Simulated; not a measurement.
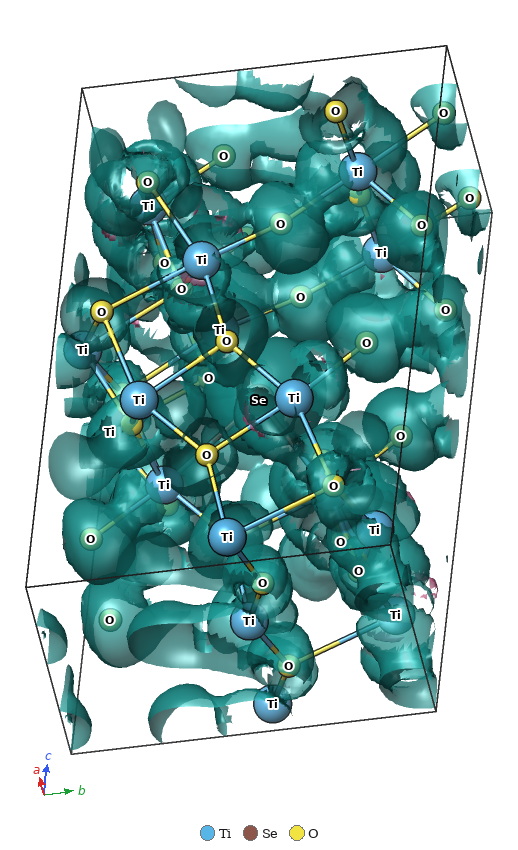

*Se on an oxygen site in TiO2 (48-site supercell, charge −1 at the neutral defect's positions). Change of density from the neutral defect, for each electron added, positive where density is gained: teal surfaces at +0.002 and pink ones at −0.002 1/Å³, in the supercell (defect at the centre) seen at an oblique angle (the regions close to the nuclei are left out). Cores are masked to 1.0 Å (Ti), 0.8 Å (Se) and 0.6 Å (O).*

Host space group C2/m; k mesh 2×2×1, Gaussian smearing of 0.05 eV; spin-polarised; the charge is compensated by a uniform background, with no correction for the cell's size. The Se atom has relaxed 0.8 Å away from where it was put; distances are from its end position. The host cell comes from a database of computed structures, not from a measurement. Periodic copies of the defect are only 7.5 Å apart, so its states may overlap. The defect started at one place with small seeded moments; other sites and spin states weren't tried.

Level of theory: DFT PBE, scalar-relativistic, plane waves, PAW.

Core electrons are frozen (PAW), so the fields are smoothed inside the atomic spheres.

### Does the defect hold the charge?

The map is the change of the whole density, so it holds the host's screening as well as the carrier: under 10 % of it stands above the even share that like atoms far from the site hold, and about 25 % lies on the twelve atoms within 3.1 Å of the site, out of 48.
- Shares are sums over atomic cells sized by the Bader volumes.
- The moment goes from 0.0 to 0.3 μB; a value that isn't whole means levels partly filled under the smearing.
- The charged cell has no gap at its Fermi level and the moment changes by less than the charge: the charge is exchanged largely with partly filled bands or levels, so in this small cell it isn't a clean charge state of the defect, whatever the isolated defect does.

Run times: 6.3 min (charged defect), 23 s (perfect supercell) and 5.2 min (neutral defect), on 4 threads of Arm Neoverse N1, with other jobs on the host.
